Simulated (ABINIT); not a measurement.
# Effective mass calculation of PtS (part 1 of 3)

The run: effective mass calculation of PtS (P4₂/mmc, 4 atoms in the cell). Method and program: Kohn-Sham DFT of a periodic cell, PBEsol, unnamed-code PAW PBE default generated set, frozen core, no spin polarisation (ABINIT 10.8.3).

The structure derives from a Materials Project entry.

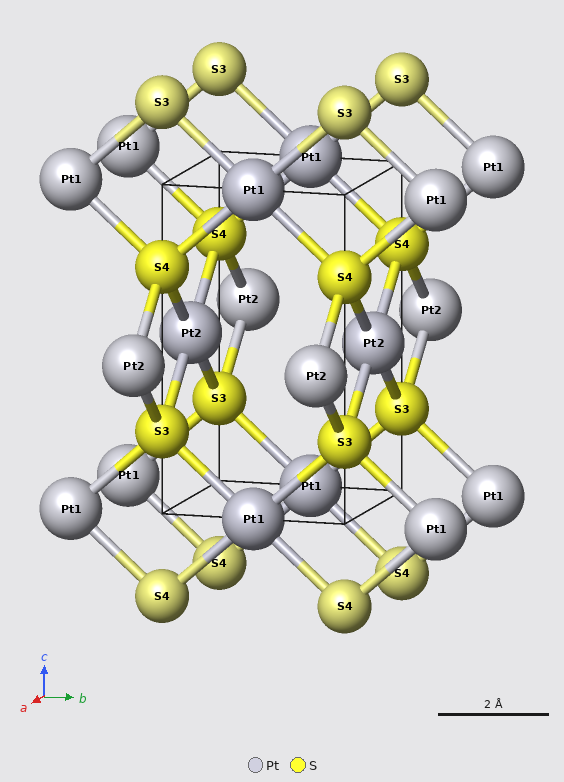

**Figure 1.** The structure as given in the input (ball-and-stick view of the cell of the calculation, seen slightly off an axis; neighbours outside the cell are drawn fainter; atoms are numbered from 1 in the order of the input). Near neighbours in the crystal (not all of them lie inside the picture): Pt has 4 S at 2.32 Å; S has 4 Pt at 2.32 Å.

## Key numbers

```tsv
quantity	value
outcome	converged
space group (tolerance 0.01 Å)	P4₂/mmc (131)
electrons treated	48
free energy	−7167.4434 eV
Fermi energy of the self-consistent step	5.855 eV
pressure	−2.98 GPa
largest force (length of the vector)	under 0.001 eV/Å
hardware	1 thread of Arm Neoverse V2, 24 GiB of memory available, shared host
wall time	2.6 min
peak memory	0.27 GiB
```

## Notes

Spin–orbit coupling is left out, which matters for Pt.

## Input
```
ndtset 3

pp_dirpath "./"
pseudos "Pt.GGA_PBE-dft.xml, S.GGA_PBE-dft.xml"

acell 6.6035756227 6.6035756227 11.5581203498
rprim
     1.0000000000     0.0000000000     0.0000000000
     0.0000000000     1.0000000000     0.0000000000
     0.0000000000     0.0000000000     1.0000000000
ntypat 2
znucl 78 16
natom 4
typat 1 1 2 2
xred
            0.0            1/2            0.0
            1/2            0.0            1/2
            0.0            0.0            1/4
            0.0            0.0            3/4

ecut 14.0
pawecutdg 28.0
pawxcdev 0
pawovlp 30

ixc -116133

occopt 1

nstep 80
diemac 6.0

iomode 3
prteig 0
prtebands 0

kptopt1 1
ngkpt1 6 6 4
nshiftk1 1
shiftk1 0.0 0.0 0.0
nband1 24
tolvrs1 1.0e-11
prtden1 1
prtwf1 0

kptopt2 0
nkpt2 1
kpt2
  1/2 1/2 0.0
istwfk2 1*1
nband2 30
getden2 1
kptopt3 0
nkpt3 1
kpt3
  1/2 1/2 0.0
istwfk3 1*1
nband3 30
getden3 1

iscf2 -2
nbdbuf2 2
tolwfr2 1.0e-20
nstep2 200

iscf3 -3
getwfk3 2
rfelfd3 2
rfdir3 1 1 1
nqpt3 1
qpt3 0.0 0.0 0.0
tolwfr3 1.0e-20
nbdbuf3 2
nstep3 200
efmas3 1
efmas_bands3 23 25
efmas_calc_dirs3 1
efmas_n_dirs3 5
efmas_dirs3
  1 0 0
  0 1 0
  0 0 1
  1 1 0
  1 1 1
efmas_ntheta3 100
prtwf3 0
prtden3 0
prtpot3 0
```

Launched with:
```bash
abinit run.abi > log 2>&1
```

## What the program printed
```
.Version 10.8.3 of ABINIT
 DATASET    1 : space group P4_2/m m c (#131); Bravais tP (primitive tetrag.)
================================================================================
 Values of the parameters that define the memory need for DATASET  1.
     intxc =       0    ionmov =       0      iscf =      17    lmnmax =      26
     lnmax =       8     mgfft =      40  mpssoang =       4    mqgrid =    3001
     natom =       4  nloc_mem =       2    nspden =       1   nspinor =       1
    nsppol =       1      nsym =      16    n1xccc =       1    ntypat =       2
    occopt =       1   xclevel =       2
       mpw =        1287          nfft =       23040          nkpt =          30
 PAW method is used; the additional fine FFT grid is defined by:
   mgfftf=        60    nfftf =     61440
================================================================================
================================================================================

 DATASET    2 : space group P4_2/m m c (#131); Bravais tP (primitive tetrag.)
================================================================================
 Values of the parameters that define the memory need for DATASET  2.
     intxc =       0    ionmov =       0      iscf =      -2    lmnmax =      26
     lnmax =       8     mgfft =      40  mpssoang =       4    mqgrid =    3001
     natom =       4  nloc_mem =       2    nspden =       1   nspinor =       1
    nsppol =       1      nsym =      16    n1xccc =       1    ntypat =       2
    occopt =       1   xclevel =       2
       mpw =        1264          nfft =       23040          nkpt =           1
 PAW method is used; the additional fine FFT grid is defined by:
   mgfftf=        60    nfftf =     61440
================================================================================
================================================================================

 DATASET    3 : space group P4_2/m m c (#131); Bravais tP (primitive tetrag.)
================================================================================
 Values of the parameters that define the memory need for DATASET  3 (RF).
     intxc =       0      iscf =      -3    lmnmax =      26     lnmax =       8
     mgfft =      40  mpssoang =       4    mqgrid =    3001     natom =       4
  nloc_mem =       2    nspden =       1   nspinor =       1    nsppol =       1
      nsym =      16    n1xccc =       1    ntypat =       2    occopt =       1
   xclevel =       2
      nfft =       23040          nkpt =           1
================================================================================
================================================================================

--------------------------------------------------------------------------------
------------- Echo of variables that govern the present computation ------------
--------------------------------------------------------------------------------
 -outvars: echo values of preprocessed input variables --------
            acell      6.6035756227E+00  6.6035756227E+00  1.1558120350E+01 Bohr
              amu      1.95080000E+02  3.20660000E+01
           diemac      6.00000000E+00
             ecut      1.40000000E+01 Hartree
           getden1          0
           getden2          1
           getden3          1
           getwfk1          0
           getwfk2          0
           getwfk3          2
             iscf1         17
             iscf2         -2
             iscf3         -3
              ixc     -116133
           jdtset        1    2    3
           kptopt1          1
           kptopt2          0
           kptopt3          0
         kptrlatt        6    0    0      0    6    0      0    0    4
          kptrlen1     3.96214537E+01
          kptrlen2     3.00000000E+01
          kptrlen3     3.00000000E+01
            natom           4
            nband1         24
            nband2         30
            nband3         30
           nbdbuf1          0
           nbdbuf2          2
           nbdbuf3          2
           ndtset           3
            ngfft          24      24      40
          ngfftdg          32      32      60
             nkpt1         30
             nkpt2          1
             nkpt3          1
             nqpt1          0
             nqpt2          0
             nqpt3          1
            nstep1         80
            nstep2        200
            nstep3        200
             nsym          16
           ntypat           2
        optdriver1          0
        optdriver2          0
        optdriver3          1
        pawecutdg      2.80000000E+01 Hartree
          pawovlp      3.0000000000E+01
         pawxcdev           0
           prtden1          1
           prtden2          1
           prtden3          0
        prtebands           0
           prteig           0
            prtwf1          0
            prtwf2          1
            prtwf3          0
           rfelfd1          0
           rfelfd2          0
           rfelfd3          2
           shiftk1     0.00000000E+00  0.00000000E+00  0.00000000E+00
           shiftk2     5.00000000E-01  5.00000000E-01  5.00000000E-01
           shiftk3     5.00000000E-01  5.00000000E-01  5.00000000E-01
          spgroup         131
           tolvrs1     1.00000000E-11
           tolvrs2     0.00000000E+00
           tolvrs3     0.00000000E+00
           tolwfr1     0.00000000E+00
           tolwfr2     1.00000000E-20
           tolwfr3     1.00000000E-20
            typat      1  1  2  2
           useylm           1
           xangst      0.0000000000E+00  1.7472308638E+00  0.0000000000E+00
                       1.7472308638E+00  0.0000000000E+00  3.0581469429E+00
                       0.0000000000E+00  0.0000000000E+00  1.5290734715E+00
                       0.0000000000E+00  0.0000000000E+00  4.5872204144E+00
            xcart      0.0000000000E+00  3.3017878113E+00  0.0000000000E+00
                       3.3017878113E+00  0.0000000000E+00  5.7790601749E+00
                       0.0000000000E+00  0.0000000000E+00  2.8895300874E+00
                       0.0000000000E+00  0.0000000000E+00  8.6685902623E+00
             xred      0.0000000000E+00  5.0000000000E-01  0.0000000000E+00
                       5.0000000000E-01  0.0000000000E+00  5.0000000000E-01
                       0.0000000000E+00  0.0000000000E+00  2.5000000000E-01
                       0.0000000000E+00  0.0000000000E+00  7.5000000000E-01
            znucl       78.00000   16.00000

================================================================================

 chkinp: Checking input parameters for consistency, jdtset=   1.

 chkinp: Checking input parameters for consistency, jdtset=   2.

 chkinp: Checking input parameters for consistency, jdtset=   3.

================================================================================
== DATASET  1 ==================================================================

--- !DatasetInfo
iteration_state: {dtset: 1, }
dimensions: {natom: 4, nkpt: 30, mband: 24, nsppol: 1, nspinor: 1, nspden: 1, mpw: 1287, }
cutoff_energies: {ecut:  14.0, pawecutdg:  28.0, }
electrons: {nelect:   4.80000000E+01, charge:   0.00000000E+00, occopt:   1.00000000E+00, tsmear:   1.00000000E-02, }
meta: {optdriver: 0, ionmov: 0, optcell: 0, iscf: 17, paral_kgb: 0, }
...

 Real(R)+Recip(G) space primitive vectors, cartesian coordinates (Bohr,Bohr^-1):
 R(1)=  6.6035756  0.0000000  0.0000000  G(1)=  0.1514331  0.0000000  0.0000000
 R(2)=  0.0000000  6.6035756  0.0000000  G(2)=  0.0000000  0.1514331  0.0000000
 R(3)=  0.0000000  0.0000000 11.5581203  G(3)=  0.0000000  0.0000000  0.0865193
 Unit cell volume ucvol=  5.0401739E+02 bohr^3
 Angles (23,13,12)=  9.00000000E+01  9.00000000E+01  9.00000000E+01 degrees

 Coarse grid specifications (used for wave-functions):

 getcut: wavevector=  0.0000  0.0000  0.0000  ngfft=  24  24  40
         ecut(hartree)=     14.000   => boxcut(ratio)=   2.05468

 Fine grid specifications (used for densities):

 getcut: wavevector=  0.0000  0.0000  0.0000  ngfft=  32  32  60
         ecut(hartree)=     28.000   => boxcut(ratio)=   2.03435

--- Pseudopotential description ------------------------------------------------
- pspini: atom type   1  psp file is ./Pt.GGA_PBE-dft.xml
 Pseudopotential format is: paw10
 basis_size (lnmax)=  8 (lmn_size= 26), orbitals=   0   0   0   1   1   2   2   3
 Spheres core radius: rc_sph= 2.63805767
 Shapefunction is NUMERIC type: directly read from atomic data file
 Radius for shape functions =  2.63805767
 Compensation charge density is not taken into account in XC energy/potential

- pspini: atom type   2  psp file is ./S.GGA_PBE-dft.xml
 Pseudopotential format is: paw10
 basis_size (lnmax)=  6 (lmn_size= 18), orbitals=   0   0   1   1   2   2
 Spheres core radius: rc_sph= 2.49065903
 Shapefunction is NUMERIC type: directly read from atomic data file
 Radius for shape functions =  2.49065903
 Compensation charge density is not taken into account in XC energy/potential

   5.55606862E+03                                ecore*ucvol(ha*bohr**3)
--------------------------------------------------------------------------------

================================================================================

--- !BeginCycle
iteration_state: {dtset: 1, }
solver: {iscf: 17, nstep: 80, nline: 4, wfoptalg: 10, }
tolerances: {tolvrs: 1.00E-11, }
...

     iter   Etot(hartree)      deltaE(h)  residm     nres2
 ETOT  1  -261.55562526197    -2.616E+02 2.742E+00 2.025E+01
 ETOT  2  -263.60733725309    -2.052E+00 2.829E-02 3.171E+01
 ETOT  3  -263.41152671485     1.958E-01 3.677E-03 3.881E+00
 ETOT  4  -263.40496601383     6.561E-03 1.717E-03 1.678E+00
 ETOT  5  -263.40213208085     2.834E-03 1.559E-03 4.861E-01
 ETOT  6  -263.39862690734     3.505E-03 7.365E-04 1.717E-02
 ETOT  7  -263.39866957280    -4.267E-05 1.659E-04 5.595E-04
 ETOT  8  -263.39867605870    -6.486E-06 2.276E-04 9.467E-05
 ETOT  9  -263.39868037401    -4.315E-06 4.894E-05 2.788E-05
 ETOT 10  -263.39868252605    -2.152E-06 7.564E-05 1.671E-07
 ETOT 11  -263.39868383471    -1.309E-06 1.549E-05 3.290E-07
 ETOT 12  -263.39868456069    -7.260E-07 2.460E-05 5.083E-09
 ETOT 13  -263.39868497278    -4.121E-07 4.921E-06 1.189E-09
 ETOT 14  -263.39868520516    -2.324E-07 7.987E-06 6.949E-10
 ETOT 15  -263.39868533705    -1.319E-07 1.575E-06 1.102E-10
 ETOT 16  -263.39868541180    -7.476E-08 2.602E-06 3.397E-10
 ETOT 17  -263.39868545435    -4.255E-08 5.087E-07 1.293E-10
 ETOT 18  -263.39868547856    -2.421E-08 8.496E-07 2.350E-10
 ETOT 19  -263.39868549236    -1.381E-08 1.655E-07 2.427E-10
 ETOT 20  -263.39868550024    -7.871E-09 2.778E-07 3.914E-12

 At SCF step   20       nres2   =  3.91E-12 < tolvrs=  1.00E-11 =>converged.

 Cartesian components of stress tensor (hartree/bohr^3)
  sigma(1 1)=  8.41635550E-05  sigma(3 2)=  0.00000000E+00
  sigma(2 2)=  8.41635550E-05  sigma(3 1)=  0.00000000E+00
  sigma(3 3)=  1.36011151E-04  sigma(2 1)=  0.00000000E+00

--- !ResultsGS
iteration_state: {dtset: 1, }
comment   : Summary of ground state results
lattice_vectors:
- [  6.6035756,   0.0000000,   0.0000000, ]
- [  0.0000000,   6.6035756,   0.0000000, ]
- [  0.0000000,   0.0000000,  11.5581203, ]
lattice_lengths: [   6.60358,    6.60358,   11.55812, ]
lattice_angles: [ 90.000,  90.000,  90.000, ] # degrees, (23, 13, 12)
lattice_volume:   5.0401739E+02
convergence: {deltae: -7.871E-09, res2:  3.914E-12, residm:  2.778E-07, diffor: null, }
etotal    :  -2.63398686E+02
entropy   :   0.00000000E+00
fermie    :   2.15184454E-01
cartesian_stress_tensor: # hartree/bohr^3
- [  8.41635550E-05,   0.00000000E+00,   0.00000000E+00, ]
- [  0.00000000E+00,   8.41635550E-05,   0.00000000E+00, ]
- [  0.00000000E+00,   0.00000000E+00,   1.36011151E-04, ]
pressure_GPa:  -2.9846E+00
xred      :
- [  0.0000E+00,   5.0000E-01,   0.0000E+00, Pt]
- [  5.0000E-01,   0.0000E+00,   5.0000E-01, Pt]
- [  0.0000E+00,   0.0000E+00,   2.5000E-01,  S]
- [  0.0000E+00,   0.0000E+00,   7.5000E-01,  S]
cartesian_forces: # hartree/bohr
- [ -0.00000000E+00,  -0.00000000E+00,  -0.00000000E+00, ]
- [ -0.00000000E+00,  -0.00000000E+00,  -0.00000000E+00, ]
- [ -0.00000000E+00,  -0.00000000E+00,  -0.00000000E+00, ]
- [ -0.00000000E+00,  -0.00000000E+00,  -0.00000000E+00, ]
force_length_stats: {min:   0.00000000E+00, max:   0.00000000E+00, mean:   0.00000000E+00, }
...

 Integrated electronic density in atomic spheres:
 ------------------------------------------------
 Atom  Sphere_radius  Integrated_density
    1        2.63806         17.19751969
    2        2.63806         17.19751969
    3        2.49066          5.71328527
    4        2.49066          5.71328527

================================================================================

 ----iterations are completed or convergence reached----

 Mean square residual over all n,k,spin=   38.598E-11; max=  27.784E-08
 reduced coordinates (array xred) for    4 atoms
       0.000000000000      0.500000000000      0.000000000000
       0.500000000000      0.000000000000      0.500000000000
       0.000000000000      0.000000000000      0.250000000000
       0.000000000000      0.000000000000      0.750000000000
 rms dE/dt=  0.0000E+00; max dE/dt=  0.0000E+00; dE/dt below (all hartree)
    1       0.000000000000      0.000000000000      0.000000000000
    2       0.000000000000      0.000000000000      0.000000000000
    3       0.000000000000      0.000000000000      0.000000000000
    4       0.000000000000      0.000000000000      0.000000000000

 cartesian coordinates (angstrom) at end:
    1      0.00000000000000     1.74723086381837     0.00000000000000
    2      1.74723086381837     0.00000000000000     3.05814694291950
    3      0.00000000000000     0.00000000000000     1.52907347145975
    4      0.00000000000000     0.00000000000000     4.58722041437925

 cartesian forces (hartree/bohr) at end:
    1     -0.00000000000000    -0.00000000000000    -0.00000000000000
    2     -0.00000000000000    -0.00000000000000    -0.00000000000000
    3     -0.00000000000000    -0.00000000000000    -0.00000000000000
    4     -0.00000000000000    -0.00000000000000    -0.00000000000000
 frms,max,avg= 0.0000000E+00 0.0000000E+00   0.000E+00  0.000E+00  0.000E+00 h/b

 cartesian forces (eV/Angstrom) at end:
    1     -0.00000000000000    -0.00000000000000    -0.00000000000000
    2     -0.00000000000000    -0.00000000000000    -0.00000000000000
    3     -0.00000000000000    -0.00000000000000    -0.00000000000000
    4     -0.00000000000000    -0.00000000000000    -0.00000000000000
 frms,max,avg= 0.0000000E+00 0.0000000E+00   0.000E+00  0.000E+00  0.000E+00 e/A
 length scales=  6.603575622700  6.603575622700 11.558120349800 bohr
              =  3.494461727637  3.494461727637  6.116293885839 angstroms
 Fermi (or HOMO) energy (hartree) =   0.21518   Average Vxc (hartree)=  -0.41568
 Eigenvalues (hartree) for nkpt=  30  k points:
 kpt#   1, nband= 24, wtk=  0.00694, kpt=  0.0000  0.0000  0.0000 (reduced coord)
  -3.39191   -3.39191   -1.72072   -1.72072   -1.71747   -1.71711   -1.68915   -1.68915
  -0.34960   -0.26966   -0.10885   -0.01431   -0.01431    0.05856    0.09297    0.10862
   0.11611    0.11611    0.13612    0.13612    0.13759    0.14564    0.14885    0.16253
 prteigrs : prtvol=0 or 1, do not print more k-points.

--- !EnergyTerms
iteration_state     : {dtset: 1, }
comment             : Components of total free energy in Hartree
kinetic             :  5.48704214571807E+01
hartree             :  6.78715143159027E+01
xc                  : -2.62081306435261E+01
Ewald energy        : -1.82186855772871E+02
psp_core            :  1.10235652640729E+01
local_psp           : -1.89654238495055E+02
PAW spherical_terms :  8.85038314239281E-01
total_energy        : -2.63398685560057E+02
total_energy_eV     : -7.16744336945842E+03
...
```
